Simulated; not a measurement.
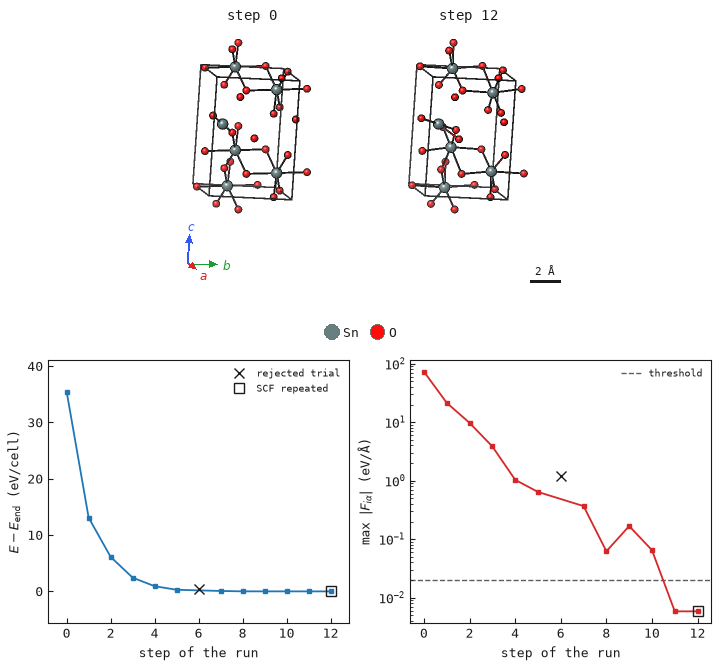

First and last geometry of a relaxation of a defect cell of composition Sn$_{5}$O$_{12}$ (cell charge −4) (started half-way along a vacancy jump, in the symmetry of that start), with the history of the run. The picture is a ball-and-stick view of the cell of the calculation, reduced to other axes (origin shifted), seen slightly off an axis. Lengths and directions refer to the drawn axes.

Level of theory: DFT PBEsol, scalar-relativistic, plane waves, PAW. Set-up: plane-wave cutoff 420 eV; k-point mesh 6 × 6 × 6; occupations gaussian; smearing width 0.05 eV; no spin polarisation; atoms relaxed in a fixed cell; force threshold 0.02 eV/Å; at most 60 steps.

**What do the curves and the structures tell?**

It converged. The largest moves, 0.93 Å, are those of O atoms. Largest moves by element: O 0.93 Å, Sn 0.45 Å. The cell stays as it was. Among the contacts that change: O–Sn 2.853 → 2.036 Å, O–Sn 1.282 → 1.922 Å, O–Sn 2.063 → 2.423 Å, O–Sn 2.080 → 2.249 Å. New near contacts form: O–Sn (2.85 → 2.04 Å). Bond angles that change, for instance: O–Sn–O 76.5° → 104.1°, Sn–O–Sn 155.0° → 128.6°, O–Sn–O 152.9° → 173.5°. Over 10 accepted moves (12 points after the start) the energy falls by 35.468 eV per cell of the calculation. Largest force component: 73 eV/Å at the start, 0.0058 eV/Å at the end. The line search rejected the trial step at point 6 of the run, counted from 0. 1 step only repeated the SCF at the same geometry. Cost: 5.1 min on 4 threads of Intel(R) Xeon(R) 6975P-C (Granite Rapids), on a shared host, peak memory 2.1 GiB.

Limits of the set-up: the periodic images lie only 5.7 Å apart, so the values are limited by the cell's size; the cell is charged, on a uniform background, and energies carry no finite-size correction.
